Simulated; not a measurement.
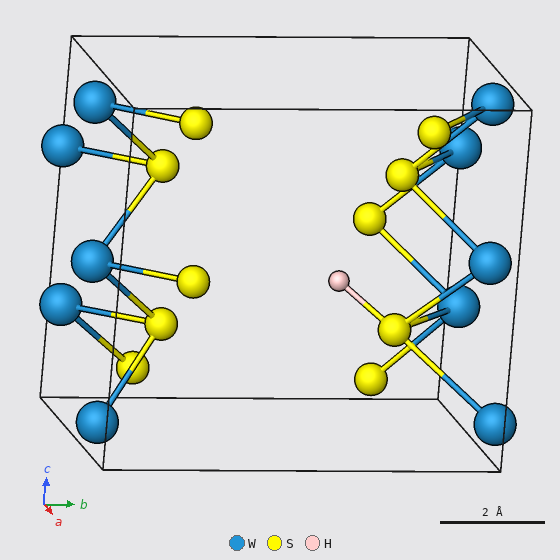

Ball-and-stick representation of a periodic structure, projected slightly off an axis. Atoms at the boundary of the supercell (the box) are drawn once for each face, edge or corner they touch. The host is WS2, in a cell of 15 sites, and the cell is neutral.

### What defect is present?

An interstitial hydrogen atom. It is bonded to one S at about 1.4 Å. Some metal-metal contacts may not be counted.

Method: DFT PBE, scalar-relativistic, plane waves, PAW; cutoff 420 eV, 3×2×3 k-mesh, Gaussian smearing of 0.01 eV, collinear spins.

### Does the defect carry a magnetic moment?

Yes, a net moment of 1.0 μB per cell in this solution.

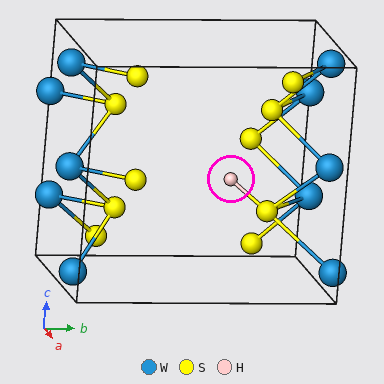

The same cell with a ring at the defect's site.

The atoms were relaxed in the host's cell with DFT PBE, scalar-relativistic, plane waves, PAW.

Timing: the PBE relaxation behind this (16 atoms in its input) took 5.4 min of wall time on 4 threads of Intel Xeon at 2.7 GHz, with a peak memory of 1.1 GiB. The machine was shared with other jobs. The program was a development build.
